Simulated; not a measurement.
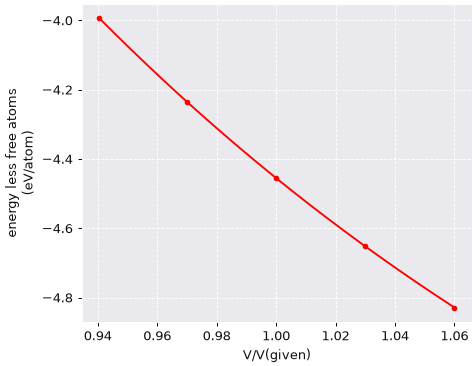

Plotted: energy less free atoms against V/V(given) for TiB, space group F-43m (No. 216).

Structure:
```yaml
crystal:
  lattice:
    - [0.00000, 2.10100, 2.10100]
    - [2.10100, 0.00000, 2.10100]
    - [2.10100, 2.10100, 0.00000]
  atoms:
    - { symbol: Ti, position: [0.75000, 0.75000, 0.75000] }
    - { symbol: B, position: [0.00000, 0.00000, 0.00000] }
```

How it was computed, with an electronic-structure code: periodic Kohn-Sham DFT of a crystal at fixed atoms, scaled to the stated factor times the given cell; pressure positive in compression, energy less spherical unpolarised free atoms. Level: PBE.

method all-electron LAPW; relativity scalar; k mesh 13×13×13; occupations Fermi–Dirac; smearing width 0.05 eV; basis error target 0.25 (meV/atom); nucleus Gaussian.

V(given) is 9.27 Å³/atom.

From this curve and the settings, what does the calculation give for the pressure at the same points?

The pressure falls from 149.0 GPa at V/V(given) 0.941 to 96.1 GPa at 1.060.

```tsv
V/V(given)	pressure (GPa)
0.941	149.0
0.970	133.8
1.000	119.9
1.030	107.4
1.060	96.1
```

Limits of the calculation: cell far from its zero-pressure volume; the volumes run don't bracket the minimum of the energy, so any equilibrium value is extrapolated.

Timing: 5 timed runs behind this (inputs of 2 atoms) needed 13 to 17 s of wall time each (median 14 s), on one thread (processor not recorded). The program was a development build.
